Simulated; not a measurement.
The input:

```
crystal:
  lattice:
    - [3.789370093, 0.0, 0.0]
    - [0.0, 3.789370093, 0.0]
    - [0.0, 0.0, 3.789370093]
  atoms:
    - { symbol: Cu, position: [0.5, 0.0, 0.0] }
    - { symbol: Cu, position: [0.0, 0.5, 0.0] }
    - { symbol: Cu, position: [0.0, 0.0, 0.5] }
    - { symbol: "N", position: [0.0, 0.0, 0.0] }
kpoints:
  mp_grid: { grid: [4, 4, 4] }
  band_path:
    path:
      - [0.0, 0.0, 0.0]
      - [0.0, 0.5, 0.0]
      - [0.5, 0.5, 0.0]
      - [0.5, 0.5, 0.5]
      - [0.0, 0.5, 0.5]
      - [0.5, 0.5, 0.3]
    npoints: 1
hamiltonian:
  xc: pbe0
scf:
  occupations: { method: fixed }
  n_extra_bands: 5
output:
  forces: true
  stress: true
  eigenvalues: true
  write_density: true
  write_potential: true
  elf: true
  volumetric_format: npy
```

Run as:
```bash
dft run input.yaml --threads 2 --pin off --max-ram 2211MiB --backend cpu --events-out ev --progress --plain --runs-dir out
```

What will the density of states look like?

There is a gap; over the k points computed it is 1.54 eV (indirect; the smallest direct gap is 2.29 eV). The upper group of valence states starts about 8.5 eV under the valence-band top, with a gap beneath it; it holds about 36 electrons a cell.

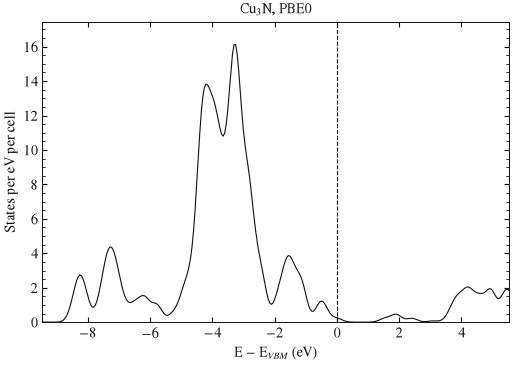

Density of states. Energies are counted from the top of the valence band. The curve is built from the levels of the k mesh with Gaussians 0.4 eV wide, which also blur the band edges.

The PBE0 single point behind this (4 atoms in its input) needed 45 s of wall time on 2 threads (processor not recorded). The program was a development build.
